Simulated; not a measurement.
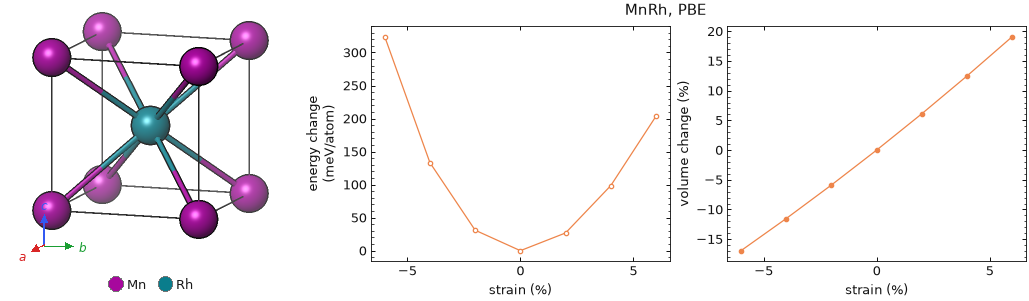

The figure shows the energy change and volume change against strain for MnRh, space group Pm-3m (No. 221). The cell is drawn beside the plot.

Cell as given: a = 3.033 Å, b = 3.033 Å, c = 3.033 Å, α = 90.00°, β = 90.00°, γ = 90.00°; 2 atoms.

Computed with an electronic-structure code: energy, stress and cell of a relaxed crystal along a series of strains, atoms and what the cell freedom names relaxed within the symmetry; plane waves with PAW datasets, Γ-centred k mesh; energies extrapolated to zero smearing. Level: PBE, collinear spin. The state reached is ferromagnetic.

- wave cutoff: 420 eV
- k mesh: 14×14×14
- occupations: Gaussian
- smearing width: 0.1 eV
- strain kind: isotropic
- cell freedom: cell held, all vectors scaled

Question: Is the given structure stable along this path?

Answer: Yes: the energy rises on both sides of the starting structure, which is therefore a minimum along this path.

Question: Read off the course of the volume change.

Answer: It rises from −16.94 % at strain −6 % to 19.10 % at 6 %.

Question: Is there a gap?

Answer: No, the levels on the k mesh show a metal at every point.

Cost: 7 timed runs behind this (PBE single point; inputs of 2 atoms) took 13 to 22 s of wall time each (median 21 s), on one thread (processor not recorded). The program was a development build.
